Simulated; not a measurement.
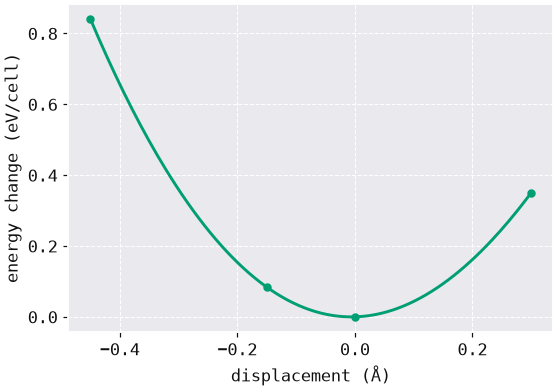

The picture above shows the energy change against displacement for AlCu₃, space group Fm-3m (No. 225).

Structure:
```yaml
crystal:
  lattice:
    - [0.00000, 2.89067, 2.89067]
    - [2.89067, 0.00000, 2.89067]
    - [2.89067, 2.89067, 0.00000]
  atoms:
    - { symbol: Al, position: [0.00000, 0.00000, 0.00000] }
    - { symbol: Cu, position: [0.50000, 0.50000, 0.50000] }
    - { symbol: Cu, position: [0.25000, 0.25000, 0.25000] }
    - { symbol: Cu, position: [0.75000, 0.75000, 0.75000] }
```

Computed with an electronic-structure code: one atom of a crystal moved along a line, all else fixed, by plane-wave density functional theory with PAW datasets, free energies less that of the undisturbed cell, pressure positive in compression; scalar-relativistic. Level: r2SCAN, no spin polarisation.

| setting | value |
| --- | --- |
| wave cutoff | 500 eV |
| k mesh | 14×14×14 |
| occupations | Gaussian |
| smearing width | 0.15 eV |
| k shift | (0, 0, 0) (mesh steps) |
| start | relaxed |
| moved atom | 1 |
| direction | (0.7071, 0.7071, 0) (Cartesian unit vector) |

From this curve and the settings, what does the calculation give for the force along the direction (sum over moved atoms) and pressure at the same points?

The force along the direction (sum over moved atoms) falls from 4.13 eV/Å at displacement −0.45 Å to −2.47 eV/Å at 0.30 Å, and changes sign near 0.00 Å. The pressure goes from 8.040 GPa at displacement −0.45 Å to 3.530 GPa at 0.30 Å, not monotonically, with a low of 0.045 GPa at 0.00 Å.

```
displacement (Å)  force along the direction (sum over moved atoms) (eV/Å)  pressure (GPa)
           -0.45                                                     4.13           8.040
           -0.15                                                     1.14           0.907
            0.00                                                     0.00           0.045
            0.30                                                    -2.47           3.530
```

Run times: 4 of the runs behind this (r2SCAN single point; inputs of 4 atoms) needed 28 s to 2 min of wall time each, on 1 to 2 threads of Intel Xeon at 2.5 GHz (Skylake/Cascade Lake), where recorded. Some hosts were shared with other jobs. The program was a development build.
